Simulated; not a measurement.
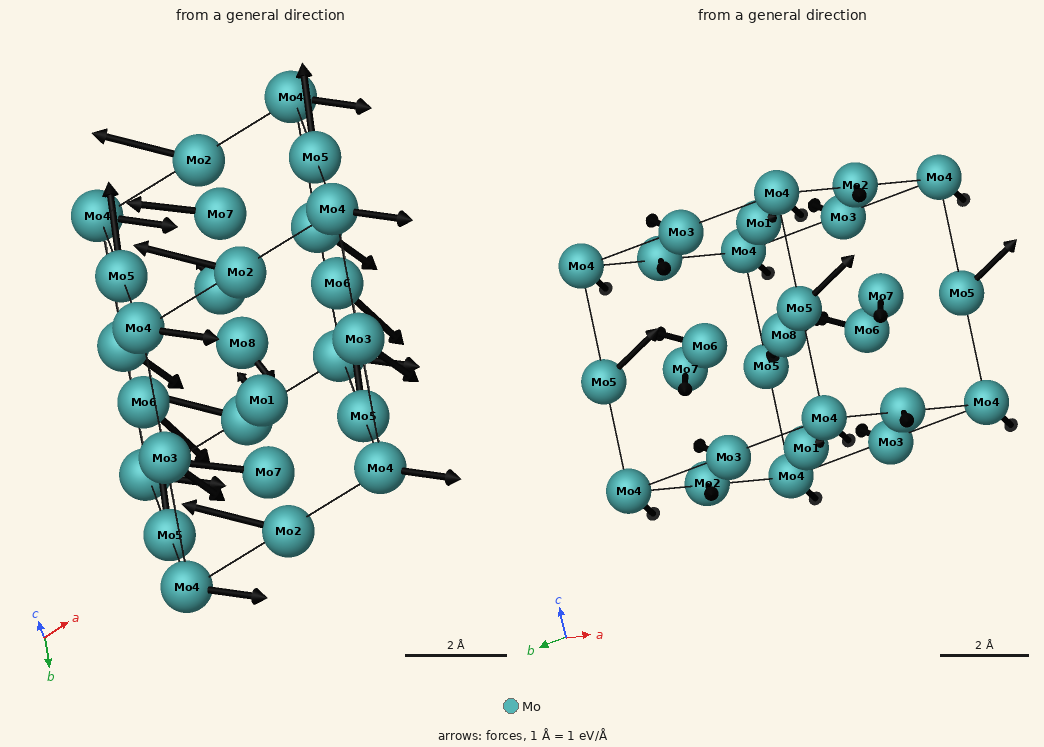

We look at a spheres-only model of the crystal from two general directions. The outline marks the cell (the run's own, in a reduced setting). The arrows are the computed forces on the atoms.

System: Mo. Results below were computed with DFT PBEsol, scalar-relativistic, plane waves, PAW; the settings were plane waves up to 420 eV, k-points about 0.20 Å⁻¹ apart, Gaussian smearing of 0.15 eV, no spin polarisation.

Do the forces show a relaxed structure?

No. The atoms still feel forces of up to about 1.7 eV/Å, far above a usual threshold of 0.01 to 0.03 eV/Å.

Provenance: a structure as deposited in the Crystallography Open Database. The cell was then strained or its atoms displaced on purpose. It went into a calculation with the program.

Cost: the PBEsol single point behind this (8 atoms in its input) took 94 s of wall time on 2 threads of Arm Neoverse V2, with a peak memory of 1.4 GiB. The host was shared with other jobs. The program was a development build.
